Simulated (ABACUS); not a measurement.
# Electronic-structure run of GaN (part 2 of 2)

Continued. System: GaN (P6₃mc, 4 atoms in the cell). Method: Kohn-Sham DFT of a periodic cell, PBE, unnamed-code NC PBE, no spin polarisation (ABACUS 3.10.1); cutoff 1360.57 eV, 9×9×5 k-mesh, fermi-dirac of 0.05 eV. The structure derives from an entry of the Crystallography Open Database.

Geometry of the input (Å; fractional positions):
```
3.1800  0.0000  0.0000
-1.5900  2.7540  0.0000
0.0000  0.0000  5.1660
Ga 0.6667  0.3333  0.5000
Ga 0.3333  0.6667  0.0000
N  0.6667  0.3333  0.8750
N  0.3333  0.6667  0.3750
```

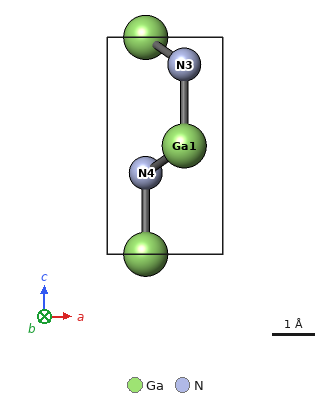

**Figure 1.** The structure as given in the input (ball-and-stick view of the cell of the calculation, along the b axis; atoms are numbered from 1 in the order of the input).

## Output, continued
```
----------------------------------------------------------

 LCAO ALGORITHM --------------- ION=   1  ELEC=   3--------------------------------

 Density error is 0.0145236397249
----------------------------------------------------------
     Energy           Rydberg                 eV
----------------------------------------------------------
 E_KohnSham     -349.2561037008      -4751.8730716101
 E_Harris       -349.2329924733      -4751.5586272281
 E_Fermi        0.8854589324         12.0472868254
----------------------------------------------------------

 LCAO ALGORITHM --------------- ION=   1  ELEC=   4--------------------------------

 Density error is 0.00226312805171
----------------------------------------------------------
     Energy           Rydberg                 eV
----------------------------------------------------------
 E_KohnSham     -349.2570484937      -4751.8859261769
 E_Harris       -349.2027203168      -4751.1467534082
 E_Fermi        0.8854248197         12.0468226986
----------------------------------------------------------

 LCAO ALGORITHM --------------- ION=   1  ELEC=   5--------------------------------

 Density error is 0.000367719483011
----------------------------------------------------------
     Energy           Rydberg                 eV
----------------------------------------------------------
 E_KohnSham     -349.2570555281      -4751.8860218847
 E_Harris       -349.2436707101      -4751.7039120935
 E_Fermi        0.8853579500         12.0459128890
----------------------------------------------------------

 LCAO ALGORITHM --------------- ION=   1  ELEC=   6--------------------------------

 Density error is 0.000108900360909
----------------------------------------------------------
     Energy           Rydberg                 eV
----------------------------------------------------------
 E_KohnSham     -349.2570557763      -4751.8860252610
 E_Harris       -349.2528327887      -4751.8285685679
 E_Fermi        0.8854764502         12.0475251671
----------------------------------------------------------

 LCAO ALGORITHM --------------- ION=   1  ELEC=   7--------------------------------

 Density error is 1.26835988786e-05
----------------------------------------------------------
     Energy           Rydberg                 eV
----------------------------------------------------------
 E_KohnSham     -349.2570557957      -4751.8860255252
 E_Harris       -349.2572446646      -4751.8885952190
 E_Fermi        0.8855110589         12.0479960428
----------------------------------------------------------

 LCAO ALGORITHM --------------- ION=   1  ELEC=   8--------------------------------

 Density error is 5.06525994485e-07
----------------------------------------------------------
     Energy           Rydberg                 eV
----------------------------------------------------------
 E_KohnSham     -349.2570557960      -4751.8860255301
 E_Harris       -349.2570532376      -4751.8859907212
 E_Fermi        0.8855120391         12.0480093794
----------------------------------------------------------

 LCAO ALGORITHM --------------- ION=   1  ELEC=   9--------------------------------

 Density error is 1.00964301288e-07
----------------------------------------------------------
     Energy           Rydberg                 eV
----------------------------------------------------------
 E_KohnSham     -349.2570557960      -4751.8860255301
 E_Harris       -349.2570527126      -4751.8859835771
 E_Fermi        0.8855119015         12.0480075068
----------------------------------------------------------

 LCAO ALGORITHM --------------- ION=   1  ELEC=  10--------------------------------

 Density error is 8.36393974971e-09
----------------------------------------------------------
     Energy           Rydberg                 eV
----------------------------------------------------------
 E_KohnSham     -349.2570557960      -4751.8860255301
 E_KS(sigma->0) -349.2570557960      -4751.8860255301
 E_Harris       -349.2570558904      -4751.8860268135
 E_band         1.8397587350         25.0312017418
 E_one_elec     -104.0316778761      -1415.4235916148
 E_Hartree      87.0179556956        1183.9400257724
 E_xc           -98.2363852494       -1336.5745903149
 E_Ewald        -234.0069483662      -3183.8278693728
 E_entropy(-TS) -0.0000000000        -0.0000000000
 E_descf        0.0000000000         0.0000000000
 E_exx          0.0000000000         0.0000000000
 E_Fermi        0.8855119382         12.0480080067
----------------------------------------------------------

 charge density convergence is achieved
 final etot is -4751.8860255 eV
 EFERMI = 12.048008007 eV
The vacuum level is 11.685872086 eV

 STATE ENERGY(eV) AND OCCUPATIONS    NSPIN == 1
 1/36 kpoint (Cartesian) = 0.0000 0.0000 0.0000 (1297 pws)
       1       -5.20591     0.00493827
       2       -4.38925     0.00493827
       3       -2.89858     0.00493827
       4       -2.87830     0.00493827
       5       -2.87830     0.00493827
       6       -2.81648     0.00493827
       7       -2.81648     0.00493827
       8       -2.62894     0.00493827
       9       -2.62894     0.00493827
      10       -2.52830     0.00493827
      11       -2.52830     0.00493827
      12       -1.17404     0.00493827
      13        3.65891     0.00493827
      14        9.78206     0.00493827
      15        9.78206     0.00493827
      16        10.8413     0.00493827
      17        10.8526     0.00493827
      18        10.8526     0.00493827
      19        13.2162    3.52342e-13
      20        15.4373    1.79759e-32
      21        20.4780    2.96161e-76
      22        20.7161    2.53387e-78
      23        20.7161    2.53387e-78
      24        21.7422    3.09427e-87
      25        22.7132        0.00000
      26        22.7132        0.00000
      27        26.6135        0.00000
      28        26.6135        0.00000

 2/36 kpoint (Cartesian) = -0.11111 0.064150 0.0000 (1301 pws)
       1       -5.14886      0.0296296
       2       -4.36989      0.0296296
       3       -2.88316      0.0296296
       4       -2.86147      0.0296296
       5       -2.83855      0.0296296
       6       -2.80146      0.0296296
       7       -2.79293      0.0296296
       8       -2.63891      0.0296296
       9       -2.62976      0.0296296
      10       -2.54770      0.0296296
      11       -2.52548      0.0296296
      12       -1.09093      0.0296296
      13        3.83078      0.0296296
      14        8.90968      0.0296296
      15        9.52606      0.0296296
      16        9.88346      0.0296296
      17        10.7020      0.0296296
      18        10.7371      0.0296296
      19        14.0488    1.23906e-19
      20        16.1469    7.39401e-38
      21        19.8101    1.12580e-69
      22        20.2043    4.23289e-73
      23        21.0335    2.66019e-80
      24        21.7899    7.15010e-87
      25        22.3586        0.00000
      26        22.9932        0.00000
      27        24.7600        0.00000
      28        26.1189        0.00000

 3/36 kpoint (Cartesian) = -0.22222 0.12830 0.0000 (1286 pws)
       1       -4.86826      0.0296296
       2       -4.31970      0.0296296
       3       -2.84798      0.0296296
       4       -2.82786      0.0296296
       5       -2.77090      0.0296296
       6       -2.73316      0.0296296
       7       -2.67102      0.0296296
       8       -2.66047      0.0296296
       9       -2.61979      0.0296296
      10       -2.56418      0.0296296
      11       -2.51919      0.0296296
      12      -0.862649      0.0296296
      13        4.32092      0.0296296
      14        7.20628      0.0296296
      15        8.33661      0.0296296
      16        8.95836      0.0296296
      17        10.2612      0.0296296
      18        10.4307      0.0296296
      19        15.2148    9.22625e-30
      20        16.9283    1.20824e-44
      21        18.6887    6.18864e-60
      22        19.5689    1.39906e-67
      23        21.2379    4.46266e-82
      24        21.5172    1.67351e-84
      25        22.6661        0.00000
      26        23.5974        0.00000
      27        23.7844        0.00000
      28        26.3596        0.00000

 4/36 kpoint (Cartesian) = -0.33333 0.19245 0.0000 (1287 pws)
       1       -4.58330      0.0296296
       2       -4.27760      0.0296296
       3       -2.82765      0.0296296
       4       -2.80927      0.0296296
       5       -2.72985      0.0296296
       6       -2.66756      0.0296296
       7       -2.66714      0.0296296
       8       -2.63040      0.0296296
       9       -2.58319      0.0296296
      10       -2.51138      0.0296296
      11       -2.17275      0.0296296
      12      -0.618322      0.0296296
      13        4.80913      0.0296296
      14        5.86430      0.0296296
      15        6.89911      0.0296296
      16        8.40095      0.0296296
      17        9.52144      0.0296296
      18        10.0856      0.0296296
      19        15.9340    5.22987e-36
      20        16.7398    5.24452e-43
      21        17.7027    2.26733e-51
      22        19.5392    2.53589e-67
      23        21.2831    1.80707e-82
      24        21.4487    6.58110e-84
      25        22.8656        0.00000
      26        24.1467        0.00000
      27        24.4901        0.00000
      28        27.9859        0.00000

 5/36 kpoint (Cartesian) = -0.44444 0.25660 0.0000 (1280 pws)
       1       -4.43911      0.0296296
       2       -4.25832      0.0296296
       3       -2.82892      0.0296296
       4       -2.80710      0.0296296
       5       -2.71499      0.0296296
       6       -2.66623      0.0296296
       7       -2.62763      0.0296296
       8       -2.61938      0.0296296
       9       -2.54545      0.0296296
      10       -2.50388      0.0296296
      11       -1.49883      0.0296296
      12      -0.656384      0.0296296
      13        4.39909      0.0296296
      14        5.63358      0.0296296
      15        6.42403      0.0296296
      16        8.07209      0.0296296
      17        8.71531      0.0296296
      18        9.86657      0.0296296
      19        15.9081    8.77809e-36
      20        16.6506    3.11686e-42
      21        17.2513    1.89039e-47
      22        19.6451    3.04695e-68
      23        21.2328    4.93956e-82
      24        21.3382    5.99551e-83
      25        23.4646        0.00000
      26        24.3071        0.00000
      27        25.1659        0.00000
      28        28.7073        0.00000

 6/36 kpoint (Cartesian) = -0.11111 0.19245 0.0000 (1293 pws)
       1       -4.95550      0.0296296
       2       -4.33520      0.0296296
       3       -2.85333      0.0296296
       4       -2.83987      0.0296296
       5       -2.77962      0.0296296
       6       -2.77570      0.0296296
       7       -2.70390      0.0296296
       8       -2.65300      0.0296296
       9       -2.62736      0.0296296
      10       -2.57435      0.0296296
      11       -2.51816      0.0296296
      12      -0.934048      0.0296296
      13        4.16361      0.0296296
      14        7.85190      0.0296296
      15        8.45956      0.0296296
      16        9.27417      0.0296296
      17        10.3951      0.0296296
      18        10.4203      0.0296296
      19        14.9735    1.15190e-27
      20        17.0361    1.39888e-45
      21        19.1060    1.46765e-63
      22        19.2210    1.47099e-64
      23        21.6139    2.42009e-85
      24        21.6569    1.02353e-85
      25        21.8184    4.04605e-87
      26        23.5053        0.00000
      27        24.6506        0.00000
      28        25.1686        0.00000

[... levels at 30 further k points ...]

 correction force for each atom along direction 1 is -0.00176459
 correction force for each atom along direction 2 is 0.00176375
 correction force for each atom along direction 3 is -6.29080e-07
------------------------------------------------------------------------------------------
 TOTAL-FORCE (eV/Angstrom)
------------------------------------------------------------------------------------------
                       Ga1         0.0000000000         0.0000000000        -0.1256303213
                       Ga2         0.0000000000         0.0000000000        -0.1256303213
                        N1         0.0000000000         0.0000000000         0.1256303213
                        N2         0.0000000000         0.0000000000         0.1256303213
------------------------------------------------------------------------------------------

----------------------------------------------------------------
 TOTAL-STRESS (KBAR)
----------------------------------------------------------------
        88.7902643382        -0.0000000000         0.0000000000
         0.0000000000        88.7902643382         0.0000000000
         0.0000000000         0.0000000000       112.1951613759
----------------------------------------------------------------
 TOTAL-PRESSURE: 96.591897 KBAR

 --------------------------------------------
 !FINAL_ETOT_IS -4751.8860255301115103 eV
 --------------------------------------------
```

## Standard output
```
ABACUS v3.10.1

               Atomic-orbital Based Ab-initio Computation at UStc

%%%%%%%%%%%%%%%%%%%%%%%%%%%%%%%%%%%%%%%%%%%%%%%%%%%%%%%%%%%%%%%%%%%%%%%%%%%%%%%%%%%%%%%%%%%%%%%%%%%%%%%%%
 Warning: the number of valence electrons in pseudopotential > 3 for Ga: [Ar] 3d10 4s2 4p1
 Pseudopotentials with additional electrons can yield (more) accurate outcomes, but may be less efficient.
 If you're confident that your chosen pseudopotential is appropriate, you can safely ignore this warning.
%%%%%%%%%%%%%%%%%%%%%%%%%%%%%%%%%%%%%%%%%%%%%%%%%%%%%%%%%%%%%%%%%%%%%%%%%%%%%%%%%%%%%%%%%%%%%%%%%%%%%%%%%

 UNIFORM GRID DIM        : 40 * 40 * 64
 UNIFORM GRID DIM(BIG)   : 8 * 8 * 16
 ---------------------------------------------------------
 Self-consistent calculations for electrons
 ---------------------------------------------------------
 SPIN    KPOINTS         PROCESSORS  THREADS     NBASE
 1       36              4           4           62
 ---------------------------------------------------------
 Use Systematically Improvable Atomic bases
 ---------------------------------------------------------
 ELEMENT ORBITALS        NBASE       NATOM       XC
 Ga      2s2p2d-8au      18          2
 N       2s2p1d-6au      13          2
 ---------------------------------------------------------
 Initial plane wave basis and FFT box
 ---------------------------------------------------------
 -------------------------------------------
 SELF-CONSISTENT :
 -------------------------------------------
 START CHARGE      : atomic
 ITER       ETOT/eV          EDIFF/eV         DRHO
 GE1     -4.74590946e+03   0.00000000e+00   1.1917e-01
 GE2     -4.75049380e+03  -4.58434034e+00   8.0776e-02
 GE3     -4.75187307e+03  -1.37926697e+00   1.4524e-02
 GE4     -4.75188593e+03  -1.28545668e-02   2.2631e-03
 GE5     -4.75188602e+03  -9.57078188e-05   3.6772e-04
 GE6     -4.75188603e+03  -3.37632514e-06   1.0890e-04
 GE7     -4.75188603e+03  -2.64142800e-07   1.2684e-05
 GE8     -4.75188603e+03  -4.95977823e-09   5.0653e-07
 GE9     -4.75188603e+03   9.28073268e-12   1.0096e-07
 GE10    -4.75188603e+03  -6.96054951e-12   8.3639e-09
----------------------------------------------------------------
 TOTAL-STRESS (KBAR)
----------------------------------------------------------------
        88.7902643382        -0.0000000000         0.0000000000
         0.0000000000        88.7902643382         0.0000000000
         0.0000000000         0.0000000000       112.1951613759
----------------------------------------------------------------
 TOTAL-PRESSURE: 96.591897 KBAR
```

## Key numbers

```json
{"quantity": "outcome", "value": "converged"}
{"quantity": "space group (tolerance 0.01 Å)", "value": "P6₃mc (186)"}
{"quantity": "electrons treated", "value": "36"}
{"quantity": "free energy", "value": "−4751.8860 eV"}
{"quantity": "Fermi energy of the self-consistent step", "value": "12.048 eV"}
{"quantity": "gap on the k-point mesh", "value": "2.36 eV"}
{"quantity": "pressure", "value": "9.66 GPa"}
{"quantity": "largest force (length of the vector)", "value": "0.126 eV/Å"}
{"quantity": "hardware", "value": "4 threads of Intel Xeon @ 2.50GHz (Skylake/Cascade Lake), 16 GiB of memory available, shared host"}
```

## Remarks

Points of doubt noted for this run: home made orbitals. The cell is under a pressure of 9.7 GPa at this level, so it is not at its volume of zero pressure.
